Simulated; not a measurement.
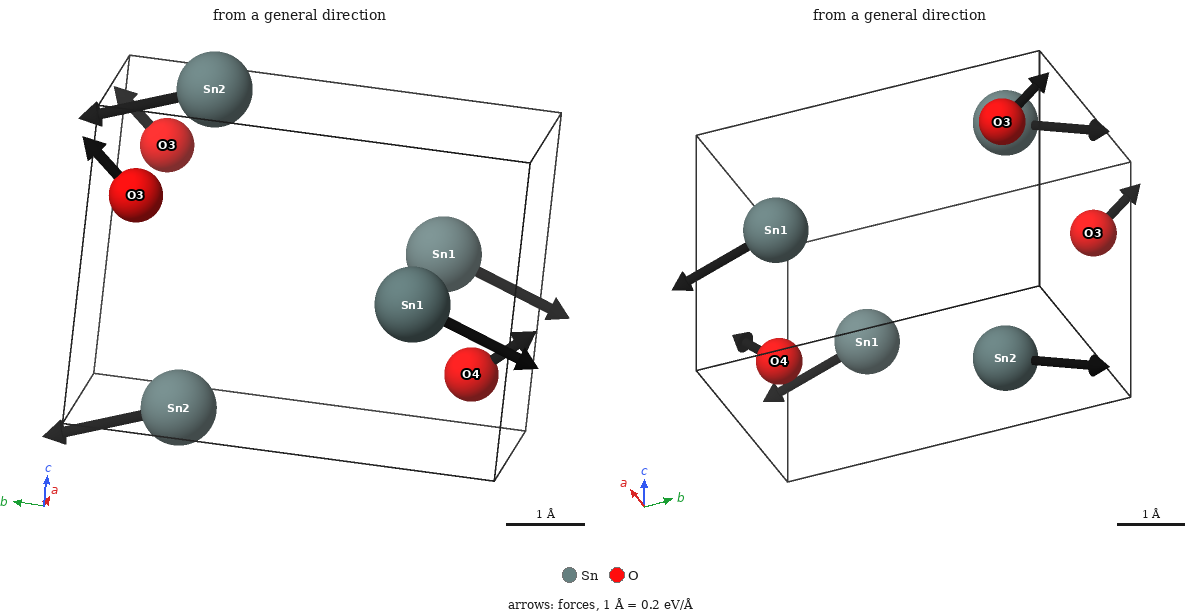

Structure drawing (spheres-only), viewed from two general directions. The parallelepiped is the simulation cell. The arrows are the computed forces on the atoms.

System: SnO. Computational set-up: DFT PBEsol+D3(BJ), scalar-relativistic, plane waves, PAW, plane-wave cutoff 420 eV, an 8×6×6 k-point grid, Gaussian smearing of 0.05 eV, no spin polarisation.

> Are the forces small enough to call this converged?

No. The atoms still feel forces of up to about 0.27 eV/Å, far above a usual threshold of 0.01 to 0.03 eV/Å.

> Identify the atom with the maximum force.

Sn1 and Sn2, about 0.27 eV/Å.

> On average, how strongly is each element pushed?

Mean magnitudes: about Sn 0.27 eV/Å, O 0.14 eV/Å.

The cell started as a structure listed in the Materials Project. The cell was then strained or its atoms displaced on purpose. The program was used for an electronic-structure calculation on it.

The PBEsol+D3(BJ) single point behind this (4 atoms in its input) took 19 s of wall time on one thread of Intel Xeon at 2.5 GHz (Skylake/Cascade Lake), with a peak memory of 0.41 GiB. The host was shared with other jobs. The program was a development build.
